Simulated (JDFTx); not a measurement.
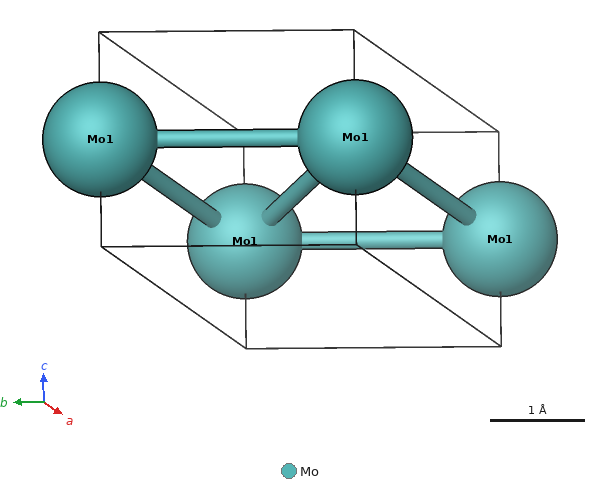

**Figure 1.** The structure as given in the input (ball-and-stick view of the cell of the calculation, seen at an oblique angle; atoms are numbered from 1 in the order of the input). An atom can appear more than once, as a periodic image.

## Run report: Mo, converge calculation

System: Mo (P-1, 1 atom in the cell).
Method: Kohn-Sham DFT of a periodic cell, RPBE, SPMS-PBE-1.0, no spin polarisation (JDFTx 1.7.0 (patched build)).

The structure derives from a Materials Project entry.

The input
```
include Mo.lattice
coords-type Lattice
include Mo.ionpos

ion-species pseudo/Mo.upf
elec-cutoff 28
elec-ex-corr gga-x-rpbe gga-c-pbe
kpoint-folding 9 9 8
elec-smearing Fermi 0.0018374661
elec-n-bands 13
electronic-SCF nIterations 100 energyDiffThreshold 1e-09
electronic-minimize nIterations 30 energyDiffThreshold 1e-7
converge-empty-states yes
forces-output-coords Cartesian

dump-name run.$VAR
dump End Ecomponents EigStats BandEigs Kpoints Forces Stress
```

File Mo.lattice
```
lattice \
    5.3374949673    -2.6982899123    -0.0853643337 \
   -0.0341126557     4.3795275614    -0.0196243712 \
   -0.0913888561     0.0274998048     4.7948603563
```

File Mo.ionpos
```
ion Mo     0.0000000000     0.0000000000     0.5000000000 1
```

Hardware: 1 thread of Arm Neoverse V2, 24 GiB of memory available, shared host.

Command:
```bash
jdftx -c 1 -i Mo.in -o Mo.out
```

What the program printed
```
*************** JDFTx 1.7.0 (patched build) ***************

Input parsed successfully to the following command list (including defaults):
[... the input with its defaults ...]

---------- Setting up symmetries ----------

Non-trivial transmission matrix:
[   1   0   0  ]
[   1   1   0  ]
[   0   0   1  ]
with reduced lattice vectors:
[      2.639205     -2.698290     -0.085364  ]
[      4.345415      4.379528     -0.019624  ]
[     -0.063889      0.027500      4.794860  ]

Found 2 point-group symmetries of the bravais lattice
Found 2 space-group symmetries with basis
Applied RMS atom displacement 0 bohrs to make symmetries exact.

---------- Initializing the Grid ----------
R =
[      5.33749     -2.69829   -0.0853643  ]
[   -0.0341127      4.37953   -0.0196244  ]
[   -0.0913889    0.0274998      4.79486  ]
unit cell volume = 111.606
G =
[    1.18224   0.728247  0.0240284  ]
[ 0.00930937    1.44037 0.00606087  ]
[  0.0224799  0.0056193    1.31082  ]
Minimum fftbox size, Smin = [  28  28  24  ]
Chosen fftbox size, S = [  28  28  24  ]

---------- Exchange Correlation functional ----------
Initialized LibXC exchange functional 'Hammer, Hansen, and Norskov'
Initialized LibXC correlation functional 'Perdew, Burke & Ernzerhof'

---------- Setting up pseudopotentials ----------
Width of ionic core gaussian charges (only for fluid interactions / plotting) set to 0

Reading pseudopotential file 'pseudo/Mo.upf':
  'Mo' pseudopotential, 'PBE' functional
  Generated using ONCVPSP code by D. R. Hamann
  14 valence electrons, 4 orbitals, 6 projectors, 1001 radial grid points, with lMax = 2
    4S    l: 0   occupation:  2.0   eigenvalue: -2.364714
    4P    l: 1   occupation:  6.0   eigenvalue: -1.414320
    4D    l: 2   occupation:  5.0   eigenvalue: -0.137921
    5S    l: 0   occupation:  1.0   eigenvalue: -0.150182
  Core radius for overlap checks: 2.44 bohrs.

Initialized 1 species with 1 total atoms.

Folded 1 k-points by 9x9x8 to 648 k-points.

---------- Setting up k-points, bands, fillings ----------
Reduced to 325 k-points under symmetry.
Computing the number of bands and number of electrons
Calculating initial fillings.
nElectrons:  14.000000   nBands: 13   nStates: 325

----- Setting up reduced wavefunction bases (one per k-point) -----
average nbasis = 789.752 , ideal nbasis = 789.802

---------- Setting up ewald sum ----------
Optimum gaussian width for ewald sums = 1.920765 bohr.
Real space sum over 1859 unit cells with max indices [  6  6  5  ]
Reciprocal space sum over 1859 terms with max indices [  6  6  5  ]

---------- Allocating electronic variables ----------
Initializing wave functions:  linear combination of atomic orbitals
Note: number of bands (13) exceeds available atomic orbitals (10)
Mo pseudo-atom occupations:   s ( 2 2 )  p ( 6 )  d ( 4 )
	FillingsUpdate:  mu: +0.749512347  nElectrons: 14.000000
LCAOMinimize: Iter:   0  F: -68.3183651799058396  |grad|_K:  3.572e-04  alpha:  1.000e+00
	FillingsUpdate:  mu: +0.740412208  nElectrons: 14.000000
LCAOMinimize: Iter:   1  F: -68.3205783937732889  |grad|_K:  9.090e-06  alpha:  6.376e-01  linmin: -5.954e-02  cgtest:  3.717e-01
LCAOMinimize: Encountered beta<0, resetting CG.
[... 4 lines of inner loops ...]
LCAOMinimize: Encountered beta<0, resetting CG.
	FillingsUpdate:  mu: +0.740341211  nElectrons: 14.000000
LCAOMinimize: Iter:   4  F: -68.3205804850481400  |grad|_K:  3.113e-08  alpha:  7.228e-01  linmin: -1.227e-03  cgtest:  8.239e-03
LCAOMinimize: Converged (|Delta F|<1.000000e-06 for 2 iters).

-------- Electronic minimization -----------
Will mix electronic density at each iteration.
	FillingsUpdate:  mu: +0.740341211  nElectrons: 14.000000
	FillingsUpdate:  mu: +0.736874532  nElectrons: 14.000000
SCF: Cycle:  0   F: -68.334748529466964   dF: -1.417e-02   |Residual|: 1.704e-02   |deigs|: 7.364e-02
	FillingsUpdate:  mu: +0.736256845  nElectrons: 14.000000
SCF: Cycle:  1   F: -68.334904742094238   dF: -1.562e-04   |Residual|: 9.242e-03   |deigs|: 6.866e-03
	FillingsUpdate:  mu: +0.735808291  nElectrons: 14.000000
SCF: Cycle:  2   F: -68.334912808557732   dF: -8.066e-06   |Residual|: 1.064e-03   |deigs|: 1.208e-03
	FillingsUpdate:  mu: +0.735853641  nElectrons: 14.000000
SCF: Cycle:  3   F: -68.334913765369308   dF: -9.568e-07   |Residual|: 3.868e-04   |deigs|: 3.566e-04
	FillingsUpdate:  mu: +0.735852774  nElectrons: 14.000000
SCF: Cycle:  4   F: -68.334913947894819   dF: -1.825e-07   |Residual|: 1.552e-04   |deigs|: 2.110e-04
	FillingsUpdate:  mu: +0.735860472  nElectrons: 14.000000
SCF: Cycle:  5   F: -68.334913994348057   dF: -4.645e-08   |Residual|: 3.278e-05   |deigs|: 1.611e-04
	FillingsUpdate:  mu: +0.735857101  nElectrons: 14.000000
SCF: Cycle:  6   F: -68.334914008295598   dF: -1.395e-08   |Residual|: 3.308e-05   |deigs|: 1.381e-04
	FillingsUpdate:  mu: +0.735857159  nElectrons: 14.000000
SCF: Cycle:  7   F: -68.334914012795096   dF: -4.499e-09   |Residual|: 1.152e-05   |deigs|: 1.147e-04
	FillingsUpdate:  mu: +0.735857333  nElectrons: 14.000000
SCF: Cycle:  8   F: -68.334914014297865   dF: -1.503e-09   |Residual|: 1.705e-05   |deigs|: 1.197e-04
	FillingsUpdate:  mu: +0.735857511  nElectrons: 14.000000
SCF: Cycle:  9   F: -68.334914014858285   dF: -5.604e-10   |Residual|: 1.203e-05   |deigs|: 3.039e-04
	FillingsUpdate:  mu: +0.735857539  nElectrons: 14.000000
SCF: Cycle: 10   F: -68.334914015028389   dF: -1.701e-10   |Residual|: 9.778e-06   |deigs|: 1.880e-04
SCF: Converged (|Delta E|<1.000000e-09 for 2 iters).

Setting wave functions to eigenvectors of Hamiltonian
Converging empty states (this may take a while): |deigs|: 8.281e-04

# Stress tensor in Cartesian coordinates [Eh/a0^3]:
[ -0.000334397  1.70961e-05  0.000128155  ]
[  1.70961e-05 -0.000134249  2.67542e-05  ]
[  0.000128155  2.67542e-05 -0.000293971  ]

# Ionic positions in lattice coordinates:
ion Mo   0.000000000000000   0.000000000000000   0.500000000000000 1

# Forces in Cartesian coordinates:
force Mo   0.000000000000000   0.000000000000000   0.000000000000000 1

# Energy components:
   Eewald =      -58.2140404331572014
       EH =        9.8307561011305769
     Eloc =      -43.9933709449828712
      Enl =       11.2953207267808597
      Exc =      -10.2183726315389141
 Exc_core =        1.7264889952332287
       KE =       21.2386772804286181
-------------------------------------
     Etot =      -68.3345409061057012
       TS =        0.0003731089226856
-------------------------------------
        F =      -68.3349140150283887

IonicMinimize: Iter:   0  F: -68.334914015028389  |grad|_K:  0.000e+00
IonicMinimize: Converged (|grad|_K<1.000000e-04).

#--- Lowdin population analysis ---
# oxidation-state Mo +0.057

Dumping 'run.eigStats' ...
	eMin: -1.508777 at state 0 ( [ +0.000000 +0.000000 +0.000000 ] spin 0 )
	HOMO: +0.735826 at state 263 ( [ +0.444444 +0.111111 +0.250000 ] spin 0 )
	mu  : +0.735858
	LUMO: +0.735940 at state 27 ( [ +0.000000 +0.333333 -0.250000 ] spin 0 )
	eMax: +1.522513 at state 1 ( [ +0.000000 +0.000000 +0.125000 ] spin 0 )
	HOMO-LUMO gap: +0.000113
	Optical gap  : +0.011347 at state 207 ( [ +0.333333 +0.333333 +0.250000 ] spin 0 )
Done!
```

Summary

| quantity | value |
| --- | --- |
| outcome | converged |
| space group (tolerance 0.01 Å) | P-1 (2) |
| electrons treated | 14 |
| free energy | −1859.4877 eV |
| Fermi energy | 20.024 eV |
| gap on the k-point mesh | none (metallic) |
| pressure | 7.48 GPa |
| largest force (length of the vector) | under 0.001 eV/Å |
| wall time | 99 s |
| peak memory | 0.16 GiB |

Settings noted for this run: ecut set to 761.919. The settings depart from the standard set-up of this series, which can bear on the numbers.
